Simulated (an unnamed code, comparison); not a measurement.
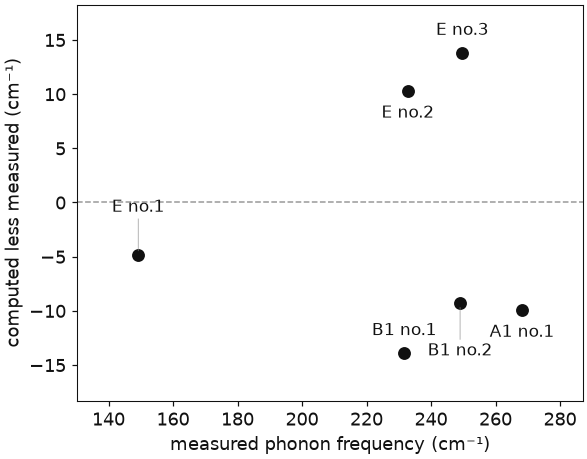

Computed with the unnamed code: density functional and related methods for the ideal system with static nuclei, beside a published experiment.

```json
{"setting": "measurement temperature", "value": "300 K"}
{"setting": "method", "value": "PBE"}
{"setting": "wave cutoff", "value": "420 eV"}
{"setting": "k mesh", "value": "18x18x18"}
```

Cell as given: a = 6.330 Å, b = 6.330 Å, c = 6.330 Å, α = 148.35°, β = 148.35°, γ = 45.36°; 4 atoms.

Comparison of calculated and measured values of the phonon frequency for NbAs, space group I4_1md (No. 109). The deviations are plotted against the measured values.

The measurement: polarized micro-Raman; bulk crystal.

Where a cell is printed it is the start; the values come from the cell relaxed at the level named.

The mean deviation, computed less measured, is −2.3 cm⁻¹ and the mean absolute deviation 10.3 cm⁻¹. The values, computed (measured): A1 no.1 258.3 (268.2); B1 no.1 217.8 (231.7); B1 no.2 239.7 (249.0); E no.1 144.3 (149.2); E no.2 243.1 (232.8); E no.3 263.5 (249.7).

Notes kept with the whole set of runs made for this paper; some concern runs or levels that aren't shown here:
- The PBE, cutoff lowered to 240 eV run 'phonons' ended as timeout.
- The crystal is metallic or has a gap under 0.25 eV in these runs, so it is treated with smearing and without the long-range dipole term; phonons and elastic constants depend on mesh and smearing, which were not converged separately.
- The levels marked 'coarse k mesh' or 'cutoff lowered' are unconverged on purpose, to show what the saving costs.

Timing: 12 of the runs behind this (unnamed code) took 45 s to 48 min of wall time each (median 5.1 min), on 1 to 4 threads of various Arm Neoverse and Intel Xeon processors. Of these: PBE cell relaxation (3 runs, 4 atoms), 45 s to 7.2 min each on 1 to 2 threads; PBE+D3(BJ) cell relaxation (4 atoms), 5.8 min on 2 threads; PBE phonon run (2 runs), 4.3 to 23 min each on 1 to 2 threads. The times give a sense of scale, and aren't a controlled comparison. The hosts were shared, and the unnamed code was a development build.
